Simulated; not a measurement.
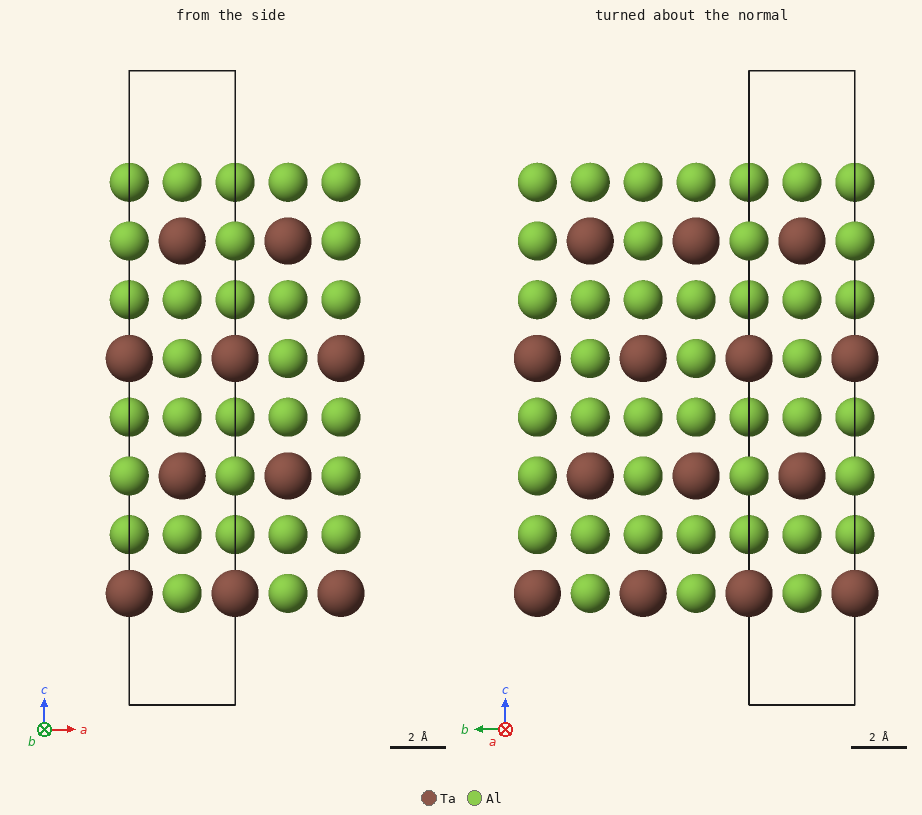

A spheres-only picture of a periodic slab, seen from the side and turned about the normal. The surface normal points up in side views; the box is the simulation cell. 2×3 cells are drawn in the plane, with atoms at the edges repeated.

The cell holds 4 Ta, 12 Al.

What is exposed at the top and at the bottom?

Answer. The top face ends in Al, the bottom face in Al and Ta. The faces differ, so the slab can carry a dipole.

What is the thickness of the slab?

Answer. About 15 Å from the lowest to the highest atom, with about 8 Å of vacuum to the next image.

What layers make up the slab, from top to bottom?

Answer. Eight planes: Al / TaAl / Al / TaAl / Al / TaAl / Al / TaAl.

The structure comes from a measured structure from the Crystallography Open Database. The crystal was then opened or pressed together across a cut. It went into a calculation with the program.

At this level of theory the run's own cell isn't at rest (forces up to 1.1 eV/Å), so its distances can differ from those at equilibrium, the more so the softer the solid.

Timing: the PBE single point behind this (16 atoms in its input) took 70 s of wall time on 2 threads of Arm Neoverse V1, with a peak memory of 1.1 GiB. Launch command: `dft run input.yaml --threads 2 --pin off --max-ram 5120MiB --backend cpu --events-out ev --progress --plain --runs-dir out`. The host was shared, and the program was a development build.
